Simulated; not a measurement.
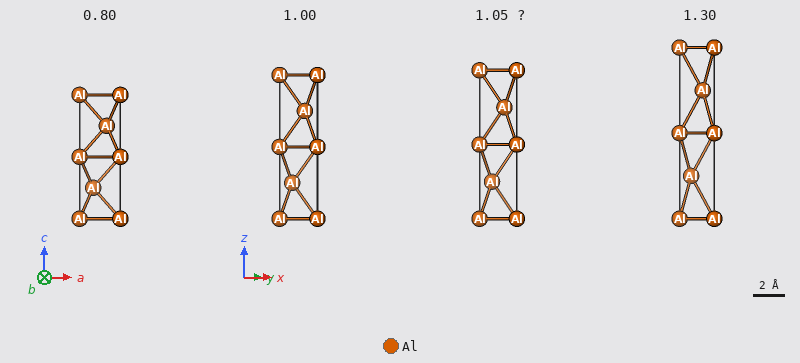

A scan of solid Al (P6_3/mmc): the ratio of the cell's length along z to its lengths across, counted as 1 for the reference, is changed at fixed volume (a c/a path), with the atoms kept at their fractional coordinates. x, y and z are the Cartesian axes of the input. The picture is a ball-and-stick view of the cell of the calculation, repeated 1 × 1 × 1 with one cell outlined, seen along the b axis.

Computed with DFT PBEsol, scalar-relativistic, plane waves, PAW. (plane-wave cutoff 420 eV; k-point mesh 24 × 24 × 6; occupations gaussian; smearing width 0.15 eV; no spin polarisation). Energies (free energies at the smearing named) are counted from the relaxed crystal.

```csv
axial ratio over its reference value,E − E(ref) (meV/atom)
0.80,118.0
0.85,64.4
0.92,17.8
0.96,5.3
1.00,0.0
1.05,?
1.10,24.3
1.20,94.1
1.30,207.9
```

Question: Fill in the missing row.

Answer: A straight line between the two neighbours gives 12.2 meV/atom. A cubic through the four nearest rows (0.96, 1.00, 1.10, 1.20) gives, with Lagrange weights, (−0.2790)(5.3) + (0.8437)(0.0) + (0.4821)(24.3) + (−0.0469)(94.1) = 5.8 meV/atom. The calculation gives 6.9 meV/atom, so the cubic is 1.1 meV/atom too low and the straight line 5.3 meV/atom too high, as the curve bends upwards here.

The whole profile:

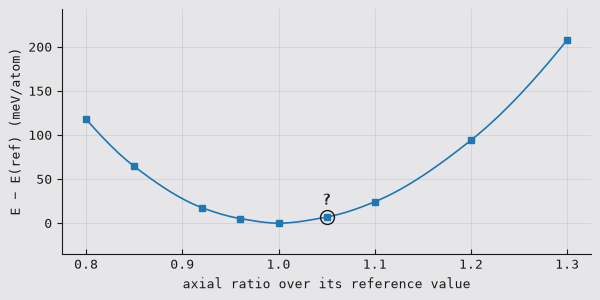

Time and hardware: 9 of the runs behind this (PBEsol single point; inputs of 4 atoms) took 17 to 35 s of wall time each (median 26 s), on one thread of Intel Xeon at 2.5 GHz (Skylake/Cascade Lake). Launch command: `dft run input.yaml --threads 1 --pin off --max-ram 2560MiB --backend cpu --events-out ev --progress --plain --runs-dir out`. The hosts were shared, and the program was a development build.
